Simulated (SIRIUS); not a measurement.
**BP: 7 runs along one coordinate**

System: BP (2 atoms in the cell).
Method: Kohn-Sham DFT of a periodic cell, PBEsol, dojo-sr-pbesol-0.4.1-standard, no spin polarisation (SIRIUS 7.12.0).

The 7 runs differ only in the geometry, by an even scaling of the cell at fixed fractional positions. The structure derives from an entry of the Crystallography Open Database.

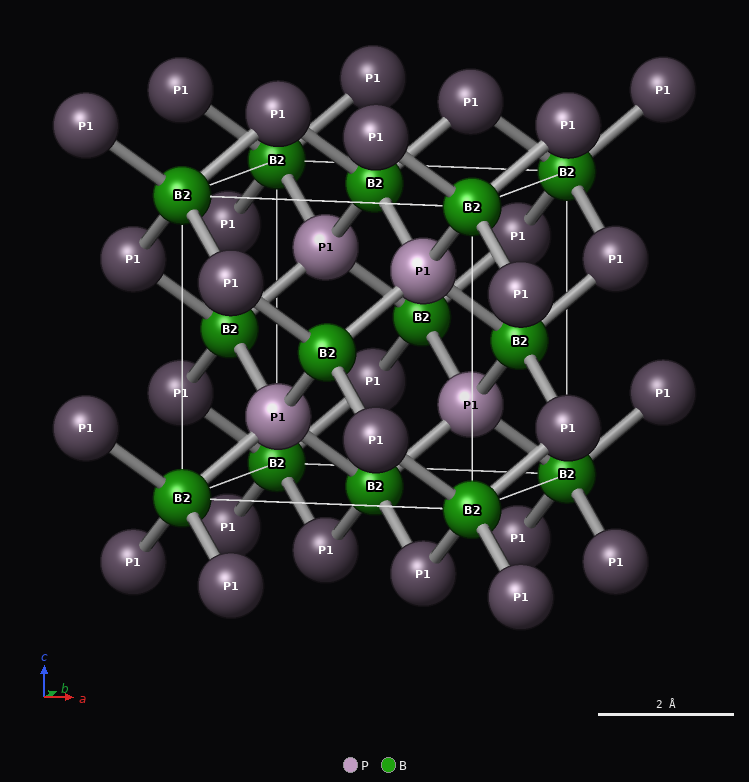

Figure 1. The structure of run 4 (ball-and-stick view of the cell 4 times as large as that of the calculation, set on its symmetry axes, seen slightly off an axis; neighbours outside the cell are drawn fainter; atoms are numbered from 1 in the order of the input). An atom can appear more than once, as a periodic image.

**Input of run 4**
```
{
  "control": {
    "processing_unit": "cpu",
    "verbosity": 2,
    "num_bands_to_print": 10,
    "print_forces": true,
    "print_stress": true
  },
  "parameters": {
    "electronic_structure_method": "pseudopotential",
    "xc_functionals": ["XC_GGA_X_PBE_SOL", "XC_GGA_C_PBE_SOL"],
    "gk_cutoff": 8.8,
    "pw_cutoff": 17.6,
    "ngridk": [10, 10, 10],
    "shiftk": [0, 0, 0],
    "smearing": "fermi_dirac",
    "smearing_width": 0.0018374661,
    "num_bands": 10,
    "num_mag_dims": 0,
    "num_dft_iter": 100,
    "energy_tol": 1e-08,
    "density_tol": 1e-06
  },
  "iterative_solver": {
    "type": "davidson",
    "min_tolerance": 1e-10
  },
  "mixer": {
    "type": "anderson",
    "beta": 0.7,
    "max_history": 8
  },
  "settings": {
    "tol_ne": 1e-10,
    "pseudo_grid_cutoff": 6.5
  },
  "unit_cell": {
    "lattice_vectors": [
      [0.0, 4.287788576776, 4.287788576776],
      [4.287788576776, 0.0, 4.287788576776],
      [4.287788576776, 4.287788576776, 0.0]
    ],
    "atom_coordinate_units": "lattice",
    "atom_types": ["P", "B"],
    "atom_files": {
      "P": "P.json",
      "B": "B.json"
    },
    "atoms": {
      "P": [
        [0.75, 0.75, 0.75]
      ],
      "B": [
        [0.0, 0.0, 0.0]
      ]
    }
  }
}
```

Command:
```bash
upf_to_json P.upf
upf_to_json B.upf
OMP_NUM_THREADS=1 sirius.scf --input=sirius.json --output=out.json --task=0
```

Lattice vectors (Å) and fractional positions of run 4:
```
   0.000000    2.269000    2.269000
   2.269000    0.000000    2.269000
   2.269000    2.269000    0.000000
P   0.750000  0.750000  0.750000
B   0.000000  0.000000  0.000000
```

Run 2 has the same physical settings and fractional positions; its lattice vectors (Å) are:
```
   0.000000    2.238334    2.238334
   2.238334    0.000000    2.238334
   2.238334    2.238334    0.000000
```

**Results, with one run withheld**

```csv
run,volume per atom (Å³),"free energy per atom, from the lowest run given (meV)",pressure (GPa),gap on the mesh (eV)
1,10.981,15.49,9.35,1.06
2,11.214,?,?,?
3,11.448,0.00,1.49,1.11
4,11.682,0.31,−1.90,1.14
5,11.915,5.35,−4.98,1.16
6,12.149,14.66,−7.78,1.19
7,12.383,27.87,−10.32,1.21
```

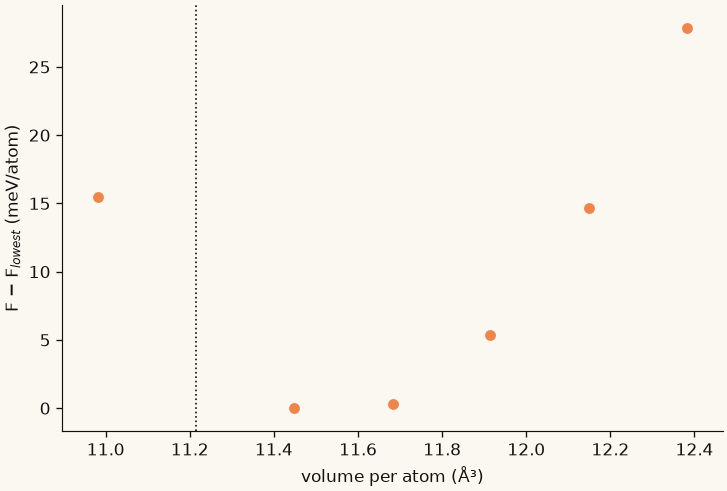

Figure 2. Free energy per atom of the runs given; the dotted line marks run 2.

Estimate the energy of run 2 from the others.

A cubic polynomial in V^(−2/3) (the Birch–Murnaghan form), fitted to the 6 runs given, misses them by at most 0.01 meV per atom. With x = V^(−2/3) − 0.19354 Å⁻², it reads F = 1.2302 − 1562.5 x + 3.5822e+05 x² − 1.1356e+05 x³ (meV per atom). At run 2 it gives 4.89 meV per atom, and the run itself gives 4.88. The slope of the fit gives a pressure −dF/dV of 5.26 GPa there, and the run prints 5.23 GPa. The fit has its minimum at 11.549 Å³ per atom, where V d²F/dV² gives 169 GPa: the bulk modulus at this level, since symmetry fixes the shape and the positions. The gap on the mesh goes, without turning, from 1.06 eV in run 1 to 1.21 eV in run 7; run 2 has 1.09 eV. These are gaps of this functional on this mesh, which can miss the band edges; they aren't the measured gap.

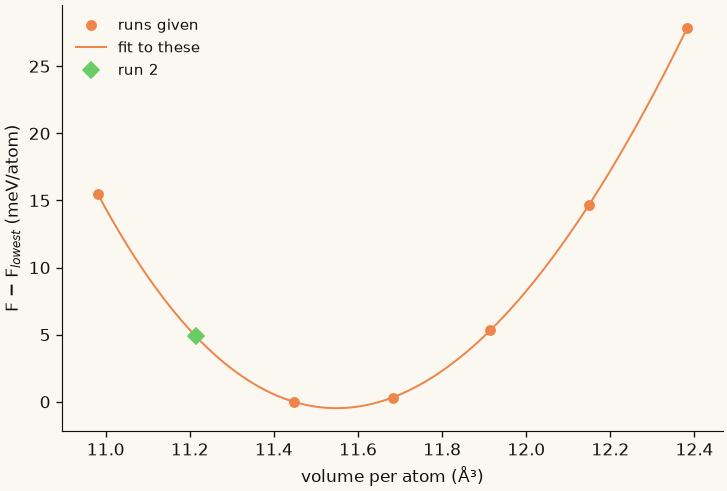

Figure 3. The fit and the withheld run.

**Some lines of the output (run 2)**
```
[...]
[find] Total energy                   :      -9.88978453 (Ha),     -19.77956906 (Ry)
[find] Free energy (E-TS)             :      -9.88978454 (Ha),     -19.77956908 (Ry)
[find] band gap (eV)                  :       1.08535354
[find] Efermi                         :       0.37818666
[find] Total energy                   :      -9.88978454 (Ha),     -19.77956907 (Ry)
[find] Free energy (E-TS)             :      -9.88978454 (Ha),     -19.77956909 (Ry)
[find] band gap (eV)                  :       1.08535531
[find] Efermi                         :       0.37818656
[find] Total energy                   :      -9.88978454 (Ha),     -19.77956908 (Ry)
[find] Free energy (E-TS)             :      -9.88978455 (Ha),     -19.77956909 (Ry)
[find] band gap (eV)                  :       1.08535793
[find] Efermi                         :       0.37818658
[find] band gap (eV)                  :       1.08535753
[find] Efermi                         :       0.37818657
```

Run times: 7 timed runs behind this (PBEsol single point; inputs of 2 atoms) took 8.2 to 11 s of wall time each (median 9.2 s), on one thread of AMD EPYC 9R45 (Zen 5). The hosts were shared, so the times are rough.
